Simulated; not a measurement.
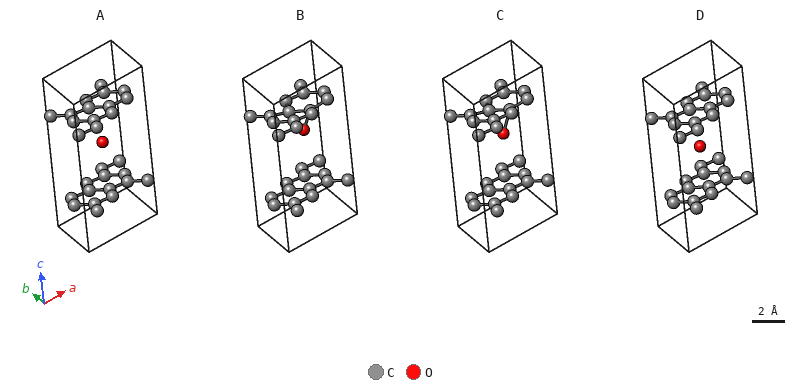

4 geometries from one relaxation of a defect cell of composition C₂₈O, in shuffled order. A ball-and-stick model of the cell of the calculation, reduced to other axes (origin shifted), seen slightly off an axis. Lengths and directions refer to the drawn axes.

Case: O interstitial, charge +0, atoms relaxed.

Theory: DFT PBE, scalar-relativistic, plane waves, PAW. Settings: plane-wave cutoff 420 eV; k-point mesh 4 × 4 × 4; occupations gaussian; smearing width 0.1 eV; no spin polarisation; atoms relaxed in a fixed cell; force threshold 0.02 eV/Å; at most 60 steps.

> Put them in the order of the run, from the start to the converged end.

D, A, C, B. They are steps 0, 3, 6, 12, at +2.747 eV per cell of the calculation, +2.484 eV per cell of the calculation, +0.621 eV per cell of the calculation relative to the last. The energy falls by 2.747 eV per cell of the calculation in 12 geometry steps. The largest force component goes from 0.4 to 0.016 eV/Å. The O atom moves most: 1.25 Å along [2 1 2]. Largest moves by element: O 1.25 Å, C 0.21 Å. The cell doesn't change. Among the contacts that change: C–O 2.477 → 1.463 Å, C–C 1.424 → 1.497 Å, C–C 1.424 → 1.462 Å, C–C 1.424 → 1.392 Å. New near contacts form: C–O (2.47 → 1.46 Å), C–O (2.48 → 1.46 Å).

Limits of the set-up: the periodic images lie only 6.5 Å apart, so the values are limited by the cell's size.

Run time: the PBE relaxation behind this (29 atoms in its input) took 3.5 min on 4 threads of Intel Xeon 6975P-C (Granite Rapids), with a peak memory of 1.5 GiB. Launch command: `dft run input.yaml --threads 4 --pin off --max-ram 10240MiB --backend cpu --events-out ev --progress --plain --runs-dir out`. The host was shared with other jobs. The program was a development build.
